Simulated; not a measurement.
# Mending a single-point calculation on ZrN

System: ZrN (Fm-3m, 2 atoms in the cell).
Method of the first run: DFT, PBE, plane waves, PAW, Ueff = 20 eV on Zr d, no spin polarisation.

The structure derives from an entry of the Crystallography Open Database. Some settings of this run were made unusual or wrong on purpose. Text and figures count atoms from 1; the logs count them from 0 in places.

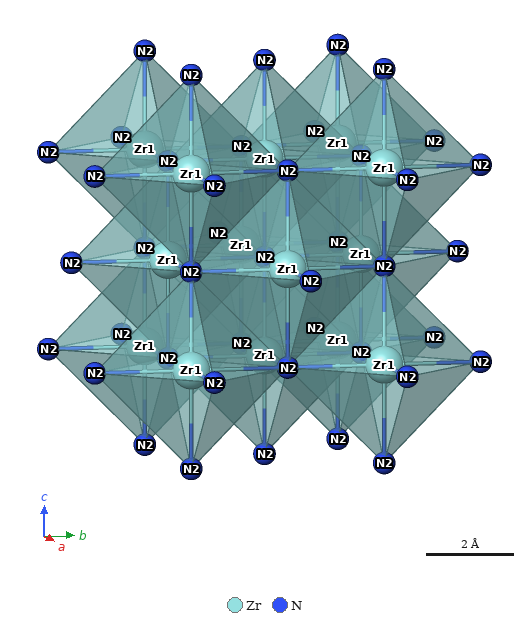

The structure (polyhedral view of the cell 4 times as large as that of the calculation, set on its symmetry axes, seen slightly off an axis; polyhedra are completed across the faces of the cell; atoms are numbered from 1 in the order of the input).

## Input, the first run
```yaml
crystal:
  lattice:
    - [0.0, 2.2824305953, 2.2824305953]
    - [2.2824305953, 0.0, 2.2824305953]
    - [2.2824305953, 2.2824305953, 0.0]
  atoms:
    - { symbol: Zr, position: [0.0, 0.0, 0.0] }
    - { symbol: "N", position: [0.5, 0.5, 0.5] }
basis:
  ecutwfc: 420
kpoints:
  mp_grid: { grid: [16, 16, 16] }
hamiltonian:
  xc: pbe
  hubbard: { sites: [{ species: Zr, l: d, u_eff: 20.0 }] }
scf:
  occupations: { method: fermi_dirac, width: 0.15 }
  max_iter: 60
output:
  forces: true
  eigenvalues: true
  stress: true
```

Launched with:
```bash
dft run input.yaml --threads 1 --pin off --max-ram 3072MiB --backend cpu --events-out ev --progress --plain --runs-dir out
```

Hardware: 1 thread of Intel Xeon @ 2.70GHz, 189 GiB of memory available, shared host.

## Output, shortened to warnings, some set-up lines, iterations and results (the first run)
```
Basis set: ecut = 420 eV, 459 PW (Γ), exchange–correlation on 48×48×48 points (8 copies of the dense FFT grid, shifted against one another)
Symmetry: 48 space group operations
k-points: 145 of 4096
Initial density: superposition of atomic densities (chi_scale 0.1, normalization cell, long waves kept (reshape's long-wave potential 0.00 eV rms))
[...]
SCF iter   1: F=—  HF=-4554.492245 eV  |F-HF|=—  |Δ(HF+E_count)|=         —  Δρ=1.51e-1  dr2=7.20e0  ethr=3.10e-3  ⟨swp⟩=5.0  Hψ=9263  notcnv=0
SCF iter   2: F=—  HF=-4552.606161 eV  |F-HF|=—  |Δ(HF+E_count)|=    1.89e0  Δρ=5.53e-2  dr2=8.86e-1  ethr=3.10e-3  ⟨swp⟩=2.3  Hψ=4401  notcnv=0
SCF iter   3: F=—  HF=-4552.405139 eV  |F-HF|=—  |Δ(HF+E_count)|=   2.01e-1  Δρ=2.57e-2  dr2=7.19e-2  ethr=3.10e-3  ⟨swp⟩=2.8  Hψ=3909  notcnv=0
SCF iter   4: F=—  HF=-4552.444232 eV  |F-HF|=—  |Δ(HF+E_count)|=   3.91e-2  Δρ=9.83e-3  dr2=1.35e-2  ethr=4.23e-4  ⟨swp⟩=2.3  Hψ=3562  notcnv=0
SCF iter   5: F=—  HF=-4552.449184 eV  |F-HF|=—  |Δ(HF+E_count)|=   4.95e-3  Δρ=1.35e-3  dr2=3.00e-4  ethr=7.92e-5  ⟨swp⟩=2.0  Hψ=2528  notcnv=0
SCF iter   6: F=—  HF=-4552.449972 eV  |F-HF|=—  |Δ(HF+E_count)|=   7.88e-4  Δρ=3.46e-4  dr2=2.11e-5  ethr=1.77e-6  ⟨swp⟩=2.5  Hψ=2960  notcnv=0
SCF iter   7: F=—  HF=-4552.450014 eV  |F-HF|=—  |Δ(HF+E_count)|=   4.24e-5  Δρ=2.18e-5  dr2=4.46e-8  ethr=5.88e-10  ⟨swp⟩=6.2  Hψ=11884  notcnv=0
SCF iter   8: F=-4552.450015 eV  HF=-4552.450015 eV  |F-HF|=7.74e-10  |Δ(HF+E_count)|=   3.81e-7  Δρ=2.54e-6  dr2=1.69e-9  ethr=2.63e-10  ⟨swp⟩=4.7  Hψ=7031  notcnv=0
SCF 1 converged in 8 iterations: F = -4552.450015 eV  dr2 = 1.69e-9
SCF converged after 8 iterations
Free energy (F): -4552.450015 eV
Harris-Foulkes:  -4552.450015 eV  (|F-HF|=7.74e-10)
Internal energy: -4552.392103 eV  (E = F + TS)
E sigma→0 (E₀):  -4552.421059 eV
Entropy (-TS):   -0.057912 eV (-28.956 meV/atom)
Fermi energy:    22.001863 eV
--- Per-component energies (eV) ---
  E_band       = -8.281736
  E_kinetic    = 473.178701
  E_local      = -613.957681  (includes V_loc(G=0)·N_el)
  E_nonlocal   = 120.935251
  E_hartree    = 185.146694
  E_xc         = -226.256772
  E_vxc        = -273.183293  (∫ρ·V_xc dr)
  E_hubbard    = 16.785489  (on-site DFT+U / exact-exchange correction)
  E_vhub       = 12.113182  (the Hubbard potential's part of the band-sum identity)
  E_paw        = -3079.871851  (= ΣΔE_a)
  E_vpaw       = -97.661300  (= ΣTr[D̂ρ^β])
  E_aug_tail   = 0.000121  (compensation charges beyond the density's cutoff)
  E_ewald      = -1428.352053
  E_smearing   = -0.057912  (= −TS)
  E_closure    = 0.000000  (closes the sum)
  Σ components = -4552.450015   (vs F -4552.450015, Δ=0.00e0)
--- Forces (eV/Å), atoms counted from 1 ---
  atom   1  Zr    -0.00000000     0.00000000     0.00000000
  atom   2  N      0.00000000    -0.00000000    -0.00000000
  max |Σ_I F_I| component: 8.81e-30 eV/Å
--- Stress (GPa, compression-positive) ---
       44.571477      -0.000000       0.000000
       -0.000000      44.571477      -0.000000
        0.000000       0.000000      44.571477
  P = ⅓ Tr σ = 44.5715 GPa (445.715 kbar)
Occupation matrices written to [file]
```

Question: What should be changed in this input?

Answer: The input was spoiled on purpose: an enormous or negative U (`hamiltonian.hubbard`). Such a U lies far outside the physical range. The run converged all the same; its numbers are those of the faulty input and shouldn't be used. Results are sensitive to the k-point mesh.

A run of the same system that converges differs from this input as follows (lines with − go, lines with + come):
```diff
-  hubbard: { sites: [{ species: Zr, l: d, u_eff: 20.0 }] }
-  max_iter: 60
```

## Output, shortened to warnings, some set-up lines, iterations and results (the second run)
```
Basis set: ecut = 420 eV, 459 PW (Γ), exchange–correlation on 48×48×48 points (8 copies of the dense FFT grid, shifted against one another)
Symmetry: 48 space group operations
k-points: 145 of 4096
Initial density: superposition of atomic densities (neutral atoms: chi_scale 0, normalization atom), corrected by the library's trained network
[...]
SCF iter   1: F=—  HF=-4571.328134 eV  |F-HF|=—  |Δ(HF+E_count)|=         —  Δρ=1.22e-3  dr2=3.61e-4  ethr=1.77e-3  ⟨swp⟩=5.0  Hψ=9065  notcnv=0
SCF iter   2: F=—  HF=-4571.327899 eV  |F-HF|=—  |Δ(HF+E_count)|=   2.35e-4  Δρ=7.58e-4  dr2=1.53e-4  ethr=2.12e-6  ⟨swp⟩=2.3  Hψ=4125  notcnv=0
SCF iter   3: F=—  HF=-4571.327907 eV  |F-HF|=—  |Δ(HF+E_count)|=   7.67e-6  Δρ=2.44e-4  dr2=1.16e-5  ethr=9.03e-7  ⟨swp⟩=2.1  Hψ=2381  notcnv=0
SCF iter   4: F=—  HF=-4571.327898 eV  |F-HF|=—  |Δ(HF+E_count)|=   9.06e-6  Δρ=5.51e-5  dr2=5.85e-7  ethr=6.83e-8  ⟨swp⟩=2.1  Hψ=3132  notcnv=0
SCF iter   5: F=-4571.327898 eV  HF=-4571.327898 eV  |F-HF|=1.83e-9  |Δ(HF+E_count)|=   2.74e-8  Δρ=9.76e-6  dr2=1.45e-8  ethr=3.44e-9  ⟨swp⟩=2.0  Hψ=3152  notcnv=0
SCF iter   6: F=-4571.327898 eV  HF=-4571.327898 eV  |F-HF|=9.73e-10  |Δ(HF+E_count)|=   4.24e-9  Δρ=3.16e-6  dr2=1.45e-9  ethr=8.54e-11  ⟨swp⟩=1.8  Hψ=5784  notcnv=0
SCF 1 converged in 6 iterations: F = -4571.327898 eV  dr2 = 1.45e-9
SCF converged after 6 iterations
Free energy (F): -4571.327898 eV
Harris-Foulkes:  -4571.327898 eV  (|F-HF|=9.73e-10)
Internal energy: -4571.280502 eV  (E = F + TS)
E sigma→0 (E₀):  -4571.304200 eV
Entropy (-TS):   -0.047396 eV (-23.698 meV/atom)
Fermi energy:    17.933484 eV
--- Per-component energies (eV) ---
  E_band       = -21.767143
  E_kinetic    = 468.619014
  E_local      = -615.292214  (includes V_loc(G=0)·N_el)
  E_nonlocal   = 123.216127
  E_hartree    = 185.630747
  E_xc         = -224.592702
  E_vxc        = -271.184711  (∫ρ·V_xc dr)
  E_paw        = -3080.509537  (= ΣΔE_a)
  E_vpaw       = -98.386112  (= ΣTr[D̂ρ^β])
  E_aug_tail   = 0.000117  (compensation charges beyond the density's cutoff)
  E_ewald      = -1428.352053
  E_smearing   = -0.047396  (= −TS)
  E_closure    = -0.000000  (closes the sum)
  Σ components = -4571.327898   (vs F -4571.327898, Δ=0.00e0)
--- Forces (eV/Å), atoms counted from 1 ---
  atom   1  Zr    -0.00000000     0.00000000     0.00000000
  atom   2  N      0.00000000    -0.00000000    -0.00000000
  max |Σ_I F_I| component: 5.32e-30 eV/Å
--- Stress (GPa, compression-positive) ---
        5.246765       0.000000      -0.000000
        0.000000       5.246765      -0.000000
        0.000000      -0.000000       5.246765
  P = ⅓ Tr σ = 5.2468 GPa (52.468 kbar)
```

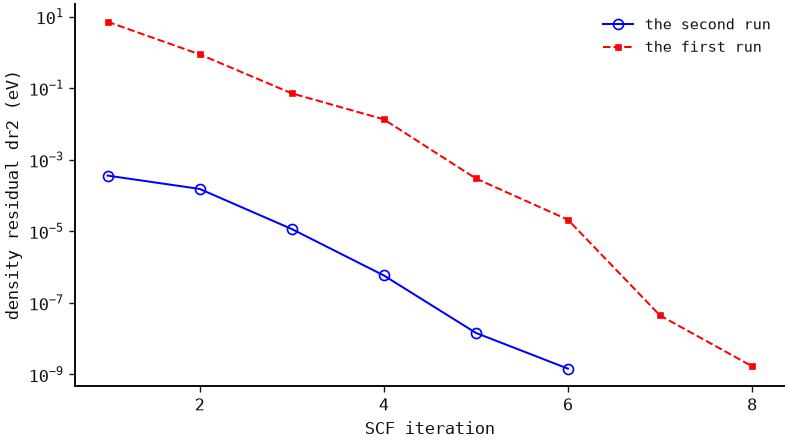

Convergence of the two runs: density residual dr2 against the SCF iteration. The second run takes 6 iterations in all, and the first run takes 8.

## The two runs side by side

| quantity | the first run | the second run |
| --- | --- | --- |
| outcome | converged | converged |
| free energy per atom (eV) | −2276.2250 | −2285.6639 |
| energy per atom, smearing taken to zero (eV) | −2276.2105 | −2285.6521 |
| gap on the mesh (eV) | 0.00 | 0.00 |
| pressure (GPa) | 44.57 | 5.25 |
| largest force (eV/Å) | 0.000 | 0.000 |
| SCF iterations | 8 | 6 |
| irreducible k-points | 145 | 145 |
| plane waves at Γ | 459 | 459 |
| wall time (shared host) | 5.4 s | 2.6 s |

The total energies belong to different models, so their difference says nothing on which is more stable or more accurate. The pressure goes from 44.57 to 5.25 GPa. The SCF takes 6 iterations against 8. On the same kind of shared host the second run took about 0.49 times as long. The two runs start from different initial densities, which also moves the count.

Notes on the second run: Results are sensitive to the k-point mesh. The cell holds an odd number of electrons but the run has no spin polarisation. The cell is under a pressure of 5.2 GPa at this level, so it is not at its volume of zero pressure.
